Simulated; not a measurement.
Take the following structure.

```cif
data_structure
_symmetry_space_group_name_H-M 'P 1'
_symmetry_Int_Tables_number 1
_cell_length_a 3.9365
_cell_length_b 3.9365
_cell_length_c 3.9365
_cell_angle_alpha 90.000
_cell_angle_beta 90.000
_cell_angle_gamma 90.000
_cell_volume 61.00
loop_
_atom_site_label
_atom_site_type_symbol
_atom_site_fract_x
_atom_site_fract_y
_atom_site_fract_z
_atom_site_occupancy
Sr1 Sr 0.00000 0.00000 0.00000 1
Ti1 Ti 0.50000 0.50000 0.50000 1
O1 O 0.00000 0.50000 0.50000 1
O2 O 0.50000 0.00000 0.50000 1
O3 O 0.50000 0.50000 0.00000 1
```

**Describe what this structure looks like.**

The stoichiometry is SrTiO$_{3}$. The lattice is primitive cubic and the space group Pm-3m (No. 221). The structure is of the kind named cubic perovskite. Cell content 1 Sr, 1 Ti, 3 O; Z = 1. Sr is linked to twelve O in a cuboctahedral arrangement at 2.78 Å. Ti is coordinated by six O in an octahedral arrangement at 1.97 Å. O bonds to four Sr and two Ti in a distorted octahedral arrangement (2.78 Å to Sr, 1.97 Å to Ti). The bonds build a three-dimensional framework.

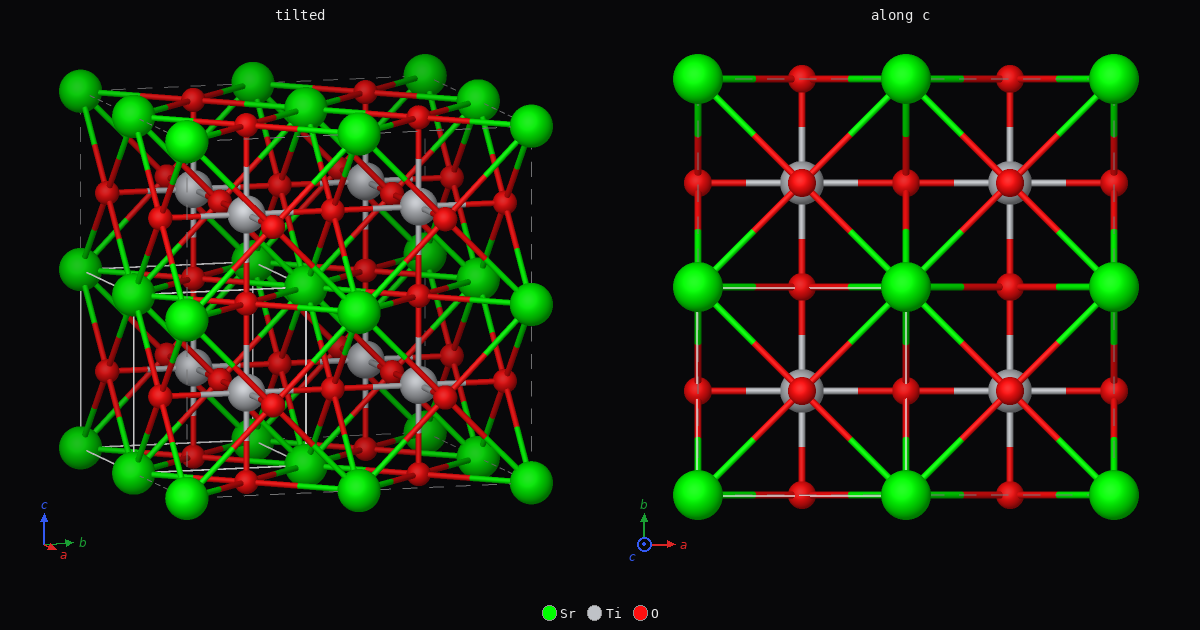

The structure above is drawn in ball-and-stick style and viewed slightly off an axis and along the c axis. The conventional unit cell (solid box) is repeated to 2×2×2 cells. Colours: strontium green, titanium light grey, oxygen red.

Its origin is a structure as deposited in the Crystallography Open Database. Earlier steps of the study may have refined or changed the cell and positions. It was the input of a calculation with the program.

At this level of theory the cell isn't at rest (stretched, at -4 GPa), so its distances can differ from those at equilibrium, the more so the softer the solid.

Time and hardware: the r2SCAN single point behind this (5 atoms in its input) needed 60 s (wall time) on one thread of Intel Xeon at 2.7 GHz, with a peak memory of 0.52 GiB. Command: `dft run input.yaml --threads 1 --pin off --max-ram 2560MiB --backend cpu --events-out ev --progress --plain --runs-dir out`. The host was shared, so the time is rough. The program was a development build.
